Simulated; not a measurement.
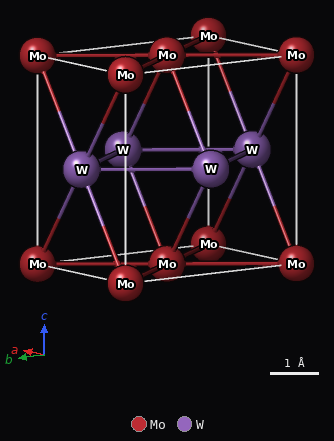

Lattice vibrations of solid MoW, space group Cmmm (No. 65), at the zone centre. A ball-and-stick model of the conventional cell (2 times the calculation's cell), seen from a free direction. Lengths and directions refer to the drawn axes.

These are results of DFT PBE, scalar-relativistic, plane waves, PAW, not measurements.

Input
```yaml
crystal:
  lattice:
    - [1.5858281113, -2.2450579495, 0.0]
    - [1.5858281113, 2.2450579495, 0.0]
    - [0.0, 0.0, 4.4865839781]
  atoms:
    - { symbol: Mo, position: [0.0, 0.0, 0.0] }
    - { symbol: W, position: [0.5, 0.5, 0.5] }
basis:
  ecutwfc: 420
kpoints:
  mp_grid: { grid: [24, 24, 12] }
hamiltonian:
  xc: pbe
scf:
  occupations: { method: fermi_dirac, width: 0.15 }
output:
  eigenvalues: true
phonons:
  method: dfpt
  eigenvectors: true
```

Launched with:
```bash
dft run input.yaml --threads 1 --pin off --max-ram 2560MiB --backend cpu --events-out ev --progress --plain --runs-dir out
```

The frequencies depend somewhat on the k-mesh and the smearing.

List the optical modes.

The calculation's cell holds 2 atoms, so there are 3 optical modes, in 3 levels. The optical modes span B₃u + B₂u + B₁u. No level is unstable.

```csv
level,symmetry,frequency (cm⁻¹),activity
1,B₃u,139,infrared-active
2,B₂u,170,infrared-active
3,B₁u,241,infrared-active
```

In this calculation the crystal has no gap, so free carriers would screen its infrared response.

The modes drawn as arrows:

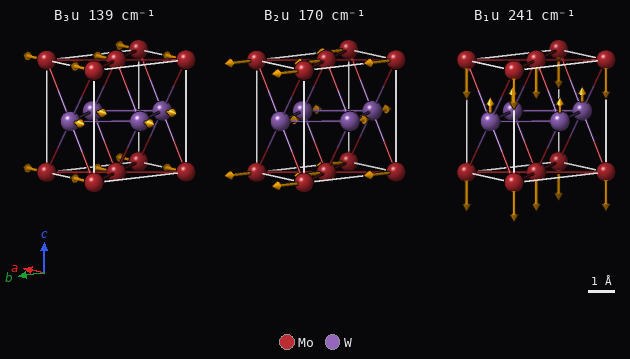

Time and hardware: a run of the PBE phonon calculation behind this took 7.9 min of wall time on one thread of Arm Neoverse V2, with a peak memory of 1.6 GiB. The host was shared, and the program was a development build.
